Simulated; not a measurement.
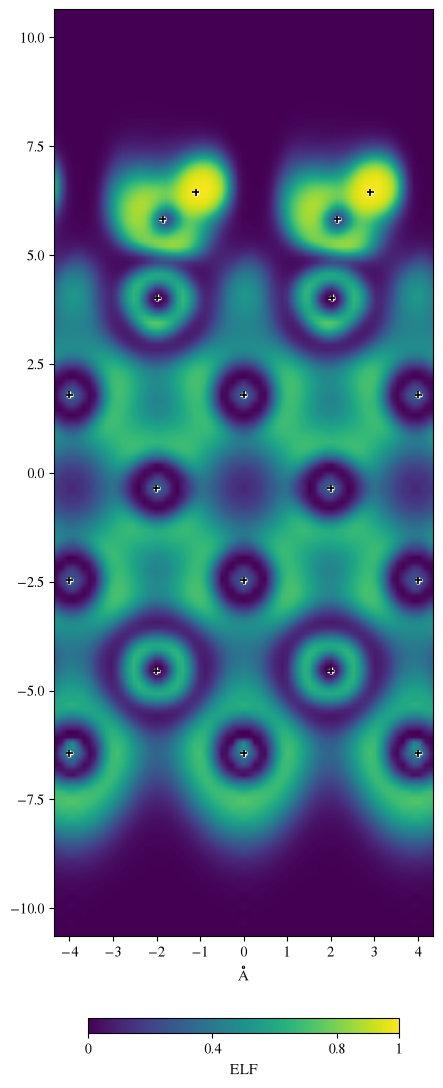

The ELF on a plane through atoms (crosses mark nuclei in the plane).

The calculation used DFT PBE, scalar-relativistic, plane waves, PAW.

Candidates:
A. TiAl, a = 8.16 Å, b = 8.96 Å, c = 8.96 Å, α = 78.05°, β = 62.93°, γ = 62.93°. Space group P4/mmm; a cell that goes back to a database of computed crystals (as listed there, or changed since), not necessarily the ambient phase; computed without spin polarisation.
B. SnSe2 (slab), a = 3.87 Å, b = 3.87 Å, c = 29.40 Å, α = 90.00°, β = 90.00°, γ = 120.00°. 
C. Ti4Al8HO (slab), a = 3.93 Å, b = 4.01 Å, c = 30.13 Å, α = 90.00°, β = 90.00°, γ = 90.00°. Relaxed with some atoms or directions held in place (force components of up to 0.4 eV/Å remain); computed without spin polarisation.

Question: Which system is this?

Answer: Candidate C: Ti4Al8HO on the (100) plane of the calculation cell, a cut from vacuum to vacuum, which holds Al, Ti, O and H. O–H (0.97 Å): the ELF climbs to about 1 towards the hydrogen, as it does in any bond to H; a covalent bond by its length. Ti–O (1.82 Å): the ELF peaks at about 0.85 in the valence shell of O, 0.5 Å from its nucleus, and is about 0.25 at the midpoint: no localised pair shows between them.

Wall-clock times: PBE cell relaxation (3 atoms), 17 s on 4 threads of Intel Xeon Platinum 8375C (Ice Lake); PBE single point (32 atoms), 26 s on 4 threads of Arm Neoverse V1; PBE relaxation (14 atoms), 5 min on 4 threads of Intel Xeon Platinum 8375C (Ice Lake). The times give a sense of scale, and aren't a controlled comparison. The hosts were shared, so the times are rough. The program was a development build.
